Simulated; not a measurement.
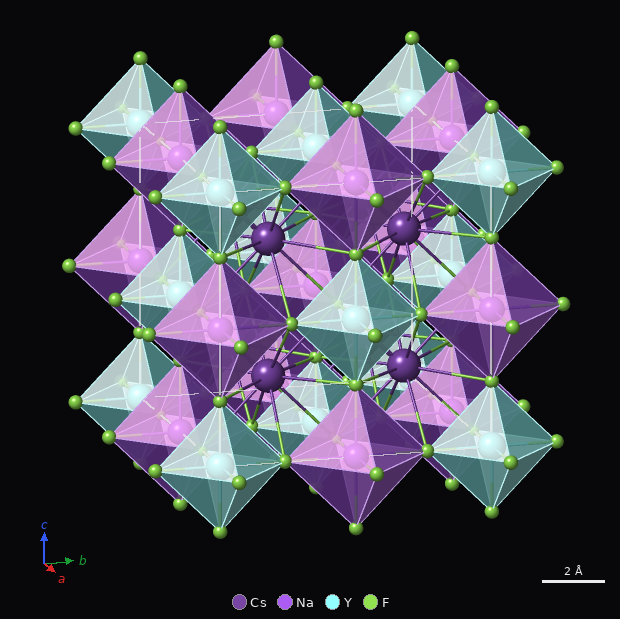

The figure gives a polyhedral picture of the atoms, viewed slightly off an axis. The lines enclose the conventional unit cell; boundary atoms appear with their images. Some neighbours outside the box are added. Cell: a = 9.20 Å, b = 9.20 Å, c = 9.20 Å, α = 90.00°, β = 90.00°, γ = 90.00°.

The structure was taken from a structure as deposited in the Crystallography Open Database. Earlier steps of the study may have refined or changed the cell and positions. It was run through an electronic-structure code as a DFT input.

> Summary of the structure:

The structure is one of Cs2NaYF6. The symmetry is that of Fm-3m (No. 225), on a face-centred cubic lattice. The prototype is double perovskite (elpasolite, K₂NaAlF₆ type). Atoms per cell: 40 (8 Cs, 4 Na, 4 Y, 24 F). The polyhedra are NaF6 octahedra and YF6 octahedra; they share corners. About every Cs there are twelve F in a cuboctahedral arrangement at about 3.3 Å. About every Na there are six F in an octahedral arrangement at about 2.4 Å. Each Y has six F in an octahedral arrangement at about 2.2 Å. F is coordinated by four Cs, one Na and one Y in a distorted octahedral arrangement (about 3.3 Å to Cs, 2.4 Å to Na, 2.2 Å to Y).

Run with an electronic-structure code, DFT PBE, scalar-relativistic, plane waves, PAW and these settings: 420 eV cutoff, k-points about 0.30 Å⁻¹ apart, Gaussian smearing of 0.02 eV, no spin polarisation.

> What is the electronic character?

An insulator at this level, with a gap of 6.89 eV, direct.

> Give the Bader charge of each element.

Cs +0.90 e; Na +0.90 e; Y +2.30 e; F -0.83 e.

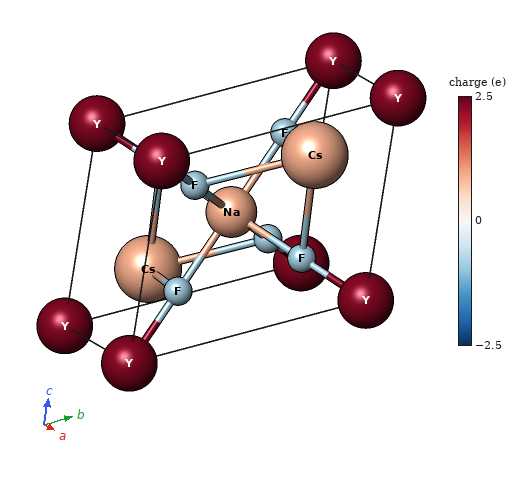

The atoms coloured by those charges. The run's cell of 10 atoms is drawn, so axes and origin can differ from the first picture.

> Can this geometry be taken as optimised?

Yes. All forces vanish to within 0.01 eV/Å. The pressure is 0.0 GPa, close to zero.

Run time: the PBE single point behind this (10 atoms in its input) took 2.5 min of wall time on 2 threads of AMD EPYC (Zen 3), with a peak memory of 0.85 GiB. The command was `dft run input.yaml --threads 2 --pin off --max-ram 5120MiB --backend cpu --events-out ev --progress --plain --runs-dir out`. The host was shared, and the program was a development build.
